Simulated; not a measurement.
# Ge₄₇Au (charge −1): single-point calculation (part 1 of 2)

System: Ge₄₇Au (defect cell, 48 atoms in the cell, total charge −1).
Method: DFT PBE, scalar-relativistic, plane waves, PAW, spin-polarised.

The structure derives from an entry of the Crystallography Open Database. Figures and captions count atoms from 1; the log counts them from 0 in places.

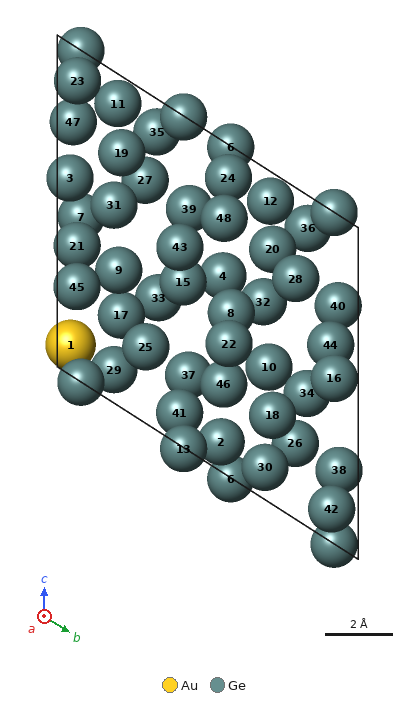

The structure as given in the input (spheres-only view of the cell of the calculation, along the a axis; atoms are numbered from 1 in the order of the input). An atom can appear more than once, as a periodic image.

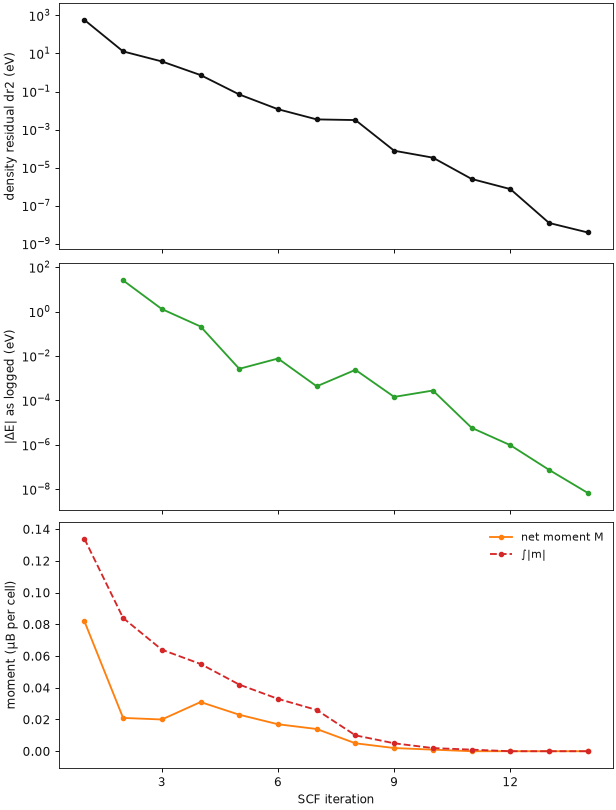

Convergence of the self-consistent field: density residual dr2, size of the energy change and magnetic moment against the SCF iteration. The residual falls at every step. The net moment stays at 0.0 μB per cell, and ∫|m| falls to zero.

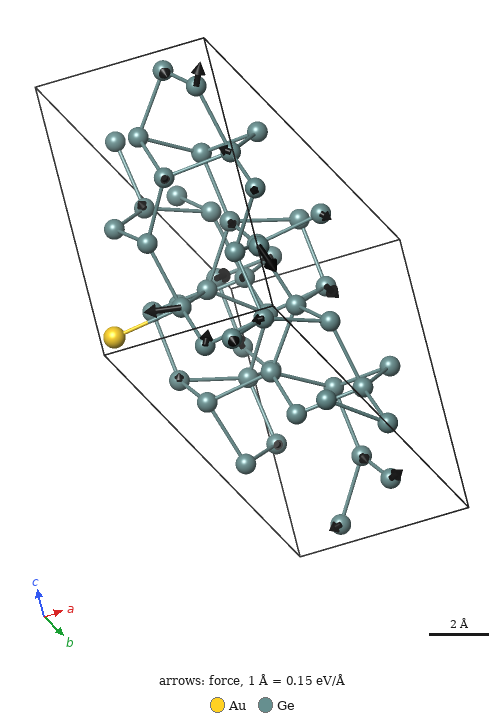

Forces on the atoms as black arrows (ball-and-stick view of the cell of the calculation, seen at an oblique angle); the smallest are left out. The largest act on Ge17 (0.20 eV/Å); Ge45 (0.19 eV/Å); Ge36 (0.14 eV/Å); Ge23 (0.13 eV/Å), among others. Atoms are counted from 1 in the order of the input and aren't labelled in the picture. The geometry is not a stationary point of this energy.

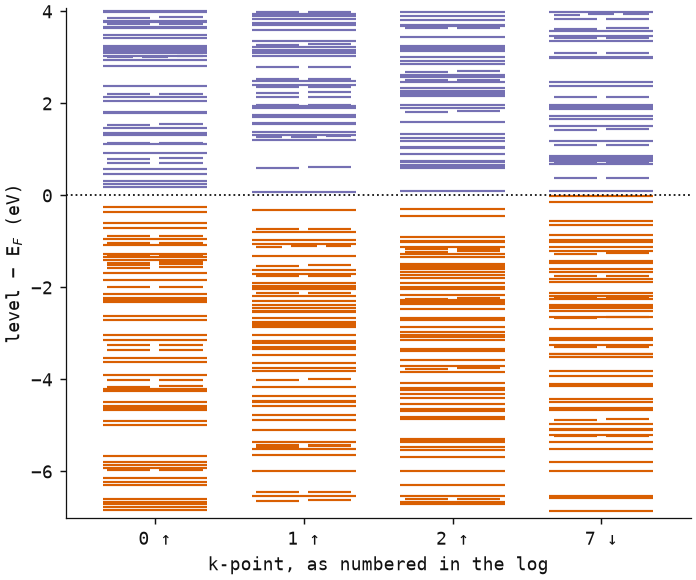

Kohn–Sham levels near the Fermi level (dotted) at the few k-points that the log prints; levels within 0.02 eV of each other stand side by side. Among these points the highest filled and lowest empty levels are 0.10 eV apart; the gap on the full mesh, 0.06 eV, has an edge at a point that isn't printed.

These pictures come from the run below.

## Input
```yaml
crystal:
  lattice:
    - [-5.93, 5.93, 6.98]
    - [5.93, -5.93, 6.98]
    - [5.93, 5.93, -6.98]
  atoms:
    - { symbol: Au, position: [0.0455266495, 0.0448171018, 0.0918054591], spin: 0.2 }
    - { symbol: Ge, position: [0.5450018515, 0.5449147519, 0.0898781765] }
    - { symbol: Ge, position: [0.5480257071, 0.0429588541, 0.5938318382] }
    - { symbol: Ge, position: [0.0460731461, 0.5508261179, 0.5938171326] }
    - { symbol: Ge, position: [0.6654626521, 0.0791005355, -0.000789094] }
    - { symbol: Ge, position: [0.1688485959, 0.576706626, -0.0029973475] }
    - { symbol: Ge, position: [0.1709755444, 0.0802533885, 0.4987711328] }
    - { symbol: Ge, position: [0.6697299951, 0.5786424104, 0.4992721256] }
    - { symbol: Ge, position: [0.7049155863, 0.2048545949, 0.4098424361] }
    - { symbol: Ge, position: [0.2037485592, 0.703601484, 0.4073577615] }
    - { symbol: Ge, position: [0.2040150229, 0.2019037302, 0.9107844871] }
    - { symbol: Ge, position: [0.7067886565, 0.7088262245, 0.9107253008] }
    - { symbol: Ge, position: [0.8283691545, 0.4202272145, -0.0029448349] }
    - { symbol: Ge, position: [0.3339831593, 0.919966319, -0.0009284287] }
    - { symbol: Ge, position: [0.3276945496, 0.4185202297, 0.4985959075] }
    - { symbol: Ge, position: [0.8296544002, 0.9205974324, 0.499176365] }
    - { symbol: Ge, position: [0.3232797219, 0.2134963522, 0.2793812605], spin: 0.2 }
    - { symbol: Ge, position: [0.8130600936, 0.7155909156, 0.2689285681] }
    - { symbol: Ge, position: [0.8149443998, 0.2147846991, 0.7698061635] }
    - { symbol: Ge, position: [0.3162812504, 0.716027016, 0.7698408621] }
    - { symbol: Ge, position: [0.3432716272, 0.0665901475, 0.4038937164] }
    - { symbol: Ge, position: [0.8401915408, 0.5712258323, 0.4014742942] }
    - { symbol: Ge, position: [0.8352499587, 0.0680422522, 0.9014987354], spin: 0.2 }
    - { symbol: Ge, position: [0.3402828102, 0.5691574094, 0.9004549223] }
    - { symbol: Ge, position: [0.6974973788, 0.2946147824, 0.2310145368] }
    - { symbol: Ge, position: [0.1961266582, 0.7913376761, 0.2280132068] }
    - { symbol: Ge, position: [0.1979293756, 0.2926026028, 0.7321108765] }
    - { symbol: Ge, position: [0.6918019263, 0.7926459172, 0.7262050439] }
    - { symbol: Ge, position: [0.420261813, 0.1887460259, 0.1007432396] }
    - { symbol: Ge, position: [0.9195777199, 0.6904977035, 0.0974979955] }
    - { symbol: Ge, position: [0.9201558971, 0.1889653016, 0.5968935908] }
    - { symbol: Ge, position: [0.4157556377, 0.6852355848, 0.5938233329] }
    - { symbol: Ge, position: [0.0605977211, 0.3372889159, 0.403978875] }
    - { symbol: Ge, position: [0.5614383288, 0.8301531515, 0.4014809445] }
    - { symbol: Ge, position: [0.5603319138, 0.33130109, 0.9003947239] }
    - { symbol: Ge, position: [0.0664929516, 0.8330531157, 0.9008124329], spin: 0.2 }
    - { symbol: Ge, position: [0.0320078499, 0.4365090817, 0.2280460344] }
    - { symbol: Ge, position: [0.5335789913, 0.9362712173, 0.2310188176] }
    - { symbol: Ge, position: [0.5341539466, 0.4394291347, 0.7319039096] }
    - { symbol: Ge, position: [0.0346125518, 0.9335057855, 0.7259988004] }
    - { symbol: Ge, position: [0.1780976452, 0.4070119841, 0.0976633776] }
    - { symbol: Ge, position: [0.6806077331, 0.9119254375, 0.1008648021] }
    - { symbol: Ge, position: [0.6768642949, 0.4079253089, 0.5968730777] }
    - { symbol: Ge, position: [0.1784373441, 0.9086540015, 0.5938307646] }
    - { symbol: Ge, position: [0.956051083, 0.0661035697, 0.2798965089], spin: 0.2 }
    - { symbol: Ge, position: [0.4560423516, 0.5533288169, 0.2690037352] }
    - { symbol: Ge, position: [0.4539599619, 0.053812485, 0.7699355799] }
    - { symbol: Ge, position: [0.9550649298, 0.5548554374, 0.7696953366] }
magnetization:
  spin_polarized: true
total_charge: -1
basis:
  ecutwfc: 420
  fft_grid_basis: typed
kpoints:
  mp_grid: { grid: [2, 2, 2] }
hamiltonian:
  xc: pbe
  pseudopotentials: { kind: paw }
scf:
  occupations: { method: gaussian, width: 0.05 }
output:
  forces: true
  stress: false
  eigenvalues: true
  bader: true
  write_density: true
  volumetric_format: npy
  populations: true
```

Run as:
```bash
dft run input.yaml --threads 8 --pin off --max-ram 16384MiB --backend cpu --events-out ev --progress --plain --runs-dir out
```

## Log
```
Engine: dft, aarch64-unknown-linux-gnu
Pseudopotentials: kind: paw
Pseudopotential: Au, paw, valence charge 19, recommended cutoff 420 eV (normal), Au.paw
Pseudopotential: Ge, paw, valence charge 14, recommended cutoff 420 eV (normal), Ge.paw
Functional definition: PBE
  parameter kappa = 0.804
  parameter beta = 0.06672455060314922
  exchange = pbe_x(kappa = kappa, mu = beta*pi^2/3)
  correlation = pbe_c(beta = beta)
Crystal: 48 atoms, lattice volume = 981.804 Å³
Basis set: ecut = 420 eV, 19211 PW (Γ), exchange–correlation on 150×150×150 points (8 copies of the dense FFT grid, shifted against one another)
Bands: 408, of which v1, the nominal top of the filled ones, is band 339 counted from 1 (338 counted from 0)
Symmetry: 1 space group operations
Space group: P1 (ITA 1), of the structure as read, at distance tolerance 9.9e-5 Å
Magnetic group: BNS 1.1 (UNI 1), of the structure as read, at distance tolerance 9.9e-5 Å
k-points: 8
Non-local potential: Au, projectors of the file, l = 0: 3, l = 1: 2, l = 2: 2, l = 3: 1
Non-local potential: Ge, projectors of the file, l = 0: 2, l = 1: 2, l = 2: 3, l = 3: 1
PAW form: soft (Blöchl's): semilocal exchange-correlation on the pseudo side does not see the compensation charge
PAW one-centre angular grid: Au, 590 points (default); XC on 64 Gauss nodes
PAW one-centre angular grid: Ge, 590 points (default); XC on 64 Gauss nodes
Initial density: superposition of atomic densities (chi_scale 0.1, normalization cell, long waves kept (reshape's long-wave potential 0.28 eV rms))
Starting moments: Σ|m| = 1 μB on 5 of 48 sites
Initial wavefunctions: pseudopotential atomic-orbital guess
Functional: x = pbe(κ = 0.804, μ = 0.2195149727645171), c = pbe(β = 0.06672455060314922)
SCF iter   1: F=—  HF=-215022.406573 eV  |F-HF|=—  |Δ(HF+E_count)|=         —  Δρ=6.55e-2 (↑6.55e-2 ↓6.28e-2)  dr2=5.80e2  dr2_m=3.29e-1  M=0.082 μB ∫|m|=0.134 μB  β_m=0.30  ethr=3.10e-3  ⟨swp⟩=6.0  Hψ=21748  notcnv=0
preconditioner: auto → Kerker (q_TF=auto, 2.565 Å⁻¹)  [metal: Δε(μ)=0.012 eV  Ē_g=21.976 eV  σ=0.050 eV  W_gap=0.13  n_scr=288 (ndim 8)  ℏωp=30.7 eV  f_vac=0.000  D(μ)=19.96/eV (n_scr^D=120)]
spin=Collinear: Kerker preconditioning applied to the charge; magnetization (m = ρ↑ − ρ↓) channel mixes plain (no charge-response kernel on spin).
SCF iter   2: F=—  HF=-214997.003099 eV  |F-HF|=—  |Δ(HF+E_count)|=    2.54e1  Δρ=1.61e-2 (↑1.54e-2 ↓1.61e-2)  dr2=1.28e1  dr2_m=1.66e-1  M=0.021 μB ∫|m|=0.084 μB  β_m=0.30  ethr=3.10e-3  ⟨swp⟩=3.8  Hψ=14185  notcnv=0  defer=944
preconditioner: auto → Resta (q_TF=auto, 2.565 Å⁻¹)  ε∞=3.0  [insulator: Δε(μ)=0.087 eV  Ē_g=21.966 eV  σ=0.050 eV  W_gap=0.78  n_scr=288 (ndim 8)  ℏωp=30.7 eV  f_vac=0.000  D(μ)=3.48/eV (n_scr^D=12)  ε∞_Penn≈3.0]
spin=Collinear: Resta preconditioning applied to the charge; magnetization (m = ρ↑ − ρ↓) channel mixes plain (no charge-response kernel on spin).
SCF iter   3: F=—  HF=-214995.699357 eV  |F-HF|=—  |Δ(HF+E_count)|=    1.30e0  Δρ=1.10e-2 (↑1.04e-2 ↓1.10e-2)  dr2=3.81e0  dr2_m=8.24e-2  M=0.020 μB ∫|m|=0.064 μB  β_m=0.30  ethr=1.88e-3  ⟨swp⟩=2.2  Hψ=13094  notcnv=0  defer=961
SCF iter   4: F=—  HF=-214995.486265 eV  |F-HF|=—  |Δ(HF+E_count)|=   2.13e-1  Δρ=5.28e-3 (↑5.08e-3 ↓5.28e-3)  dr2=7.31e-1  dr2_m=4.09e-2  M=0.031 μB ∫|m|=0.055 μB  β_m=0.30  ethr=5.61e-4  ⟨swp⟩=2.2  Hψ=11140  notcnv=0  defer=961
SCF iter   5: F=—  HF=-214995.483611 eV  |F-HF|=—  |Δ(HF+E_count)|=   2.65e-3  Δρ=2.13e-3 (↑2.13e-3 ↓1.74e-3)  dr2=6.98e-2  dr2_m=2.05e-2  M=0.023 μB ∫|m|=0.042 μB  β_m=0.30  ethr=1.08e-4  ⟨swp⟩=2.1  Hψ=11509  notcnv=0  defer=955
SCF iter   6: F=—  HF=-214995.475924 eV  |F-HF|=—  |Δ(HF+E_count)|=   7.69e-3  Δρ=1.20e-3 (↑1.20e-3 ↓1.13e-3)  dr2=1.17e-2  dr2_m=1.02e-2  M=0.017 μB ∫|m|=0.033 μB  β_m=0.30  ethr=1.03e-5  ⟨swp⟩=2.0  Hψ=11363  notcnv=0  defer=955
Mixer restart at iter 6: flushing history
spin-set hold released at iteration 6 (site moments contracting): the magnetisation degrees of freedom join the quasi-Newton model from the next iteration; the mixer history was flushed
SCF iter   7: F=—  HF=-214995.476356 eV  |F-HF|=—  |Δ(HF+E_count)|=   4.32e-4  Δρ=8.18e-4 (↑8.04e-4 ↓8.18e-4)  dr2=3.42e-3  dr2_m=5.12e-3  M=0.014 μB ∫|m|=0.026 μB  β_m=0.57  ethr=1.73e-6  ⟨swp⟩=2.0  Hψ=12222  notcnv=0  defer=955
SCF iter   8: F=—  HF=-214995.478739 eV  |F-HF|=—  |Δ(HF+E_count)|=   2.38e-3  Δρ=2.49e-4 (↑2.49e-4 ↓1.80e-4)  dr2=3.15e-3  dr2_m=1.86e-4  M=0.005 μB ∫|m|=0.010 μB  β_m=0.53  ethr=5.04e-7  ⟨swp⟩=2.0  Hψ=10999  notcnv=0  defer=955
SCF iter   9: F=—  HF=-214995.478595 eV  |F-HF|=—  |Δ(HF+E_count)|=   1.44e-4  Δρ=4.32e-5 (↑4.32e-5 ↓4.24e-5)  dr2=7.71e-5  dr2_m=1.97e-6  M=0.002 μB ∫|m|=0.005 μB  β_m=0.69  ethr=4.65e-7  ⟨swp⟩=2.0  Hψ=11002  notcnv=0  defer=955
SCF iter  10: F=—  HF=-214995.478873 eV  |F-HF|=—  |Δ(HF+E_count)|=   2.79e-4  Δρ=2.01e-5 (↑1.86e-5 ↓2.01e-5)  dr2=3.33e-5  dr2_m=4.59e-7  M=0.001 μB ∫|m|=0.002 μB  β_m=0.69  ethr=1.14e-8  ⟨swp⟩=2.0  Hψ=7290  notcnv=0  defer=955
SCF iter  11: F=—  HF=-214995.478879 eV  |F-HF|=—  |Δ(HF+E_count)|=   5.84e-6  Δρ=6.23e-6 (↑6.23e-6 ↓6.03e-6)  dr2=2.53e-6  dr2_m=6.91e-8  M=0.000 μB ∫|m|=0.001 μB  β_m=0.75  ethr=4.90e-9  ⟨swp⟩=2.0  Hψ=6803  notcnv=0  defer=955
SCF iter  12: F=—  HF=-214995.478880 eV  |F-HF|=—  |Δ(HF+E_count)|=   9.63e-7  Δρ=2.36e-6 (↑2.08e-6 ↓2.36e-6)  dr2=7.43e-7  dr2_m=3.11e-9  M=0.000 μB ∫|m|=0.000 μB  β_m=0.65  ethr=3.74e-10  ⟨swp⟩=2.0  Hψ=11002  notcnv=0  defer=955
SCF iter  13: F=—  HF=-214995.478880 eV  |F-HF|=—  |Δ(HF+E_count)|=   7.46e-8  Δρ=5.89e-7 (↑5.89e-7 ↓5.65e-7)  dr2=1.23e-8  dr2_m=8.96e-10  M=0.000 μB ∫|m|=0.000 μB  β_m=0.72  ethr=1.47e-11  ⟨swp⟩=8.9  Hψ=34066  notcnv=0
SCF iter  14: F=-214995.478880 eV  HF=-214995.478880 eV  |F-HF|=2.30e-9  |Δ(HF+E_count)|=   6.81e-9  Δρ=2.50e-7 (↑2.50e-7 ↓2.32e-7)  dr2=3.89e-9  dr2_m=1.22e-10  M=0.000 μB ∫|m|=0.000 μB  ethr=1.81e-12  ⟨swp⟩=2.0  Hψ=12016  notcnv=0
SCF 1 converged in 14 iterations: F = -214995.478880 eV  dr2 = 3.89e-9
  greatest PAW one-centre occupation: 1.000 electrons in one spin orbital (limit 2), on the Au atom at site 0 (counted from 0), in its partial waves of l = 0
WARN: the starting moments were not kept: the SCF closed with an absolute magnetisation of 6.8e-5 μB, where they sum to 1 μB in size (5 sites). That is at most 0.1 of that sum. Measured as dr2_m measures the in/out step, that magnetisation stands 3.7e-11 eV from none, at or under the dr2_threshold of 1.0e-7 eV: it is no larger than a step whose dr2_m would equal this threshold. The system may hold no moment; this SCF shows only that its start led to no more than that. To try another start: raise the starting moments (crystal.atoms[].spin, magnetization.per_species, magnetization.initial_magnetization, or on a non-collinear deck that types none of these the spinor_matrix: blocks that start its atoms; where the total moment is fixed, keep their sum and leave initial_magnetization as it is; typed ones take the place of any that the run laid by itself, positive ones on a crystal's lanthanoids without a Hubbard term where scf.initial_density.shell_occupations: [] is typed) or, if the notice of its spin-set hold's release reads "site moments contracting" or "site moments show no strong build", lengthen the hold (scf.mixing.spin_hold: { on: { confirm: 4 } }). Each may lead to a state that holds a moment. A second SCF, from the converged charge density, with the starting moments and any scf.initial_density.shell_occupations laid on it anew, would have followed, and was not run: the deck does not ask for one (magnetization.retry_lost_moments is false, the default). To let it run, set magnetization.retry_lost_moments: true and run the deck again, where that key's refused combinations let it; where memory then withholds it, that run's warning says so.
SCF converged after 14 iterations
Magnetization: 0.0000 μB (339.0000 up, 339.0000 down)
Absolute magnetization: 0.0001 μB (∫|ρ↑−ρ↓|, with the PAW one-centre terms)
Spin contamination: 0.0000 ħ² per cell (⟨S²⟩ above its minimum at these occupations)
Per-site moments (μB) at R_I (Å): [(1.16036755333071e-7, 1.0414964257427215), (-2.4204169629413438e-8, 1.027709707008757), (-6.147516245972052e-9, 1.0252864239524997), (2.621630390172339e-9, 1.0252123114037495), (1.9392984745269405e-7, 1.022013122256987), (2.6737045951615256e-7, 1.0281985815851333), (-1.0404423528440011e-7, 1.0241049848564125), (6.610067060405014e-8, 1.0281787402886375), (-2.392831974911946e-7, 1.0291053629128932), (1.3381813223703147e-7, 1.0254547088509989), (1.5572886359942577e-7, 1.0279124499287176), (1.3390665161978405e-7, 1.0278153328945832), (2.2178871070995502e-7, 1.028318892572708), (2.0633166555570896e-7, 1.0219475070565907), (-6.910017931263339e-8, 1.024179703714075), (7.577889289180293e-8, 1.028099069219239), (1.221118269907674e-6, 1.0212406178689517), (2.1455621338956619e-7, 1.027709707008757), (1.3609377978331744e-6, 1.0252864239524997), (1.499173728329444e-7, 1.0219475070565907), (4.1299384713918644e-7, 1.0212406178689517), (-2.30294984764947e-8, 1.0275565968824698), (7.98047889715667e-7, 1.0250924452511823), (2.170161294990114e-7, 1.0281985815851333), (6.170898117139465e-7, 1.0236932255516125), (4.5610619464021707e-10, 1.025578585336708), (1.0069268251878649e-7, 1.0311136099916307), (-4.986285998078704e-7, 1.0278153328945832), (-2.8551185816698374e-7, 1.0269130459903244), (-1.1495865719954234e-8, 1.0281894164388956), (-2.827342805424822e-7, 1.0287135337961004), (1.7690228531657926e-8, 1.024179703714075), (4.422153654659628e-7, 1.0205620871249008), (-1.959313153648581e-8, 1.0274188081246471), (2.4382389961239744e-7, 1.028318892572708), (6.612868434125555e-7, 1.0245359259877826), (2.292919739281429e-8, 1.0256339483014338), (6.050500707460499e-7, 1.0237169956597993), (7.224414844457545e-8, 1.0313603824688005), (-4.843986188022289e-7, 1.0279124499287176), (-1.841751544431483e-8, 1.0281730440218053), (-3.1429951170499434e-7, 1.0271158199350516), (-2.4539145462762794e-7, 1.0286169945251669), (2.5715480279343297e-8, 1.0241049848564125), (1.320202218151499e-6, 1.0205620871249008), (1.9677465625797303e-7, 1.027829523482804), (1.3596489559802334e-7, 1.022013122256987), (1.249840911725396e-6, 1.0252123114037495)]
Free energy (F): -214995.478880 eV
Harris-Foulkes:  -214995.478880 eV  (|F-HF|=2.30e-9)
Internal energy: -214995.471390 eV  (E = F + TS)
E sigma→0 (E₀):  -214995.475135 eV
Entropy (-TS):   -0.007490 eV (-0.156 meV/atom)
Fermi energy:    9.949432 eV
--- Per-component energies (eV) ---
  E_band       = -6481.761270
  E_kinetic    = 5848.152468
  E_local      = -110821.434690  (includes V_loc(G=0)·N_el)
  E_nonlocal   = 19707.514466
  E_hartree    = 48552.164387
  E_xc         = -3793.985715
  E_vxc        = -3329.741438  (∫ρ·V_xc dr)
  E_paw        = -104598.078291  (= ΣΔE_a)
  E_vpaw       = -14990.593282  (= ΣTr[D̂ρ^β])
  E_aug_tail   = 0.015870  (compensation charges beyond the density's cutoff)
  E_ewald      = -69889.819885
  E_smearing   = -0.007490  (= −TS)
  E_closure    = 0.000000  (closes the sum)
  E_deformation_potential = -15.777454  (in the stress; not in F)
  Σ components = -214995.478880   (vs F -214995.478880, Δ=0.00e0)
```

Time and hardware: the run behind this (48 atoms in its input) took 6.8 min of wall time on 8 threads of Arm Neoverse N1, with a peak memory of 14 GiB. The host was shared, so the time is rough. The program was a development build.
